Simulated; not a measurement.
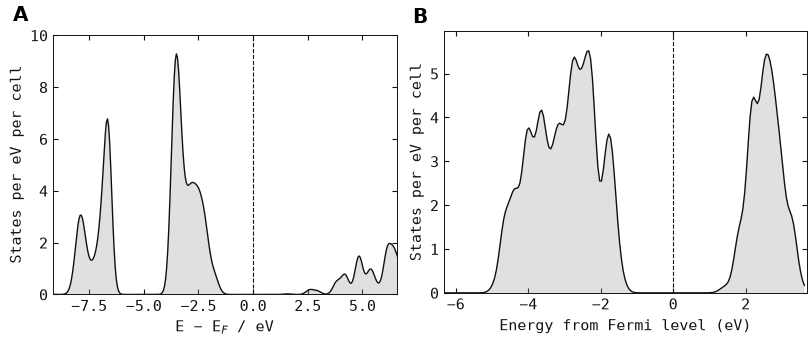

Two computed total densities of states (energies from the Fermi level, put mid-gap where there is a gap; curves built from the levels of the k mesh are broadened by Gaussians of 0.3 to 0.4 eV).

**Match each plot to its system.**
1. CuCl, space group F-43m (No. 216), 2 atoms in the cell; PBE0, the program
2. PbI₂, space group P-3m1, 3 atoms in the cell, 1T (CdI2) bulk type, epitaxial (xy) strain −1.5%; r2SCAN, the program

A is 1 (CuCl: gap 3.1 eV, 2 atoms in the cell); B is 2 (PbI₂: gap 2.7 eV, 3 atoms in the cell).

Time and hardware: of two timed runs behind this, the shorter took 14 s of wall time and the longer 62 s, on 2 threads of Arm Neoverse N1 or Arm Neoverse V1. Shared hosts; development build.
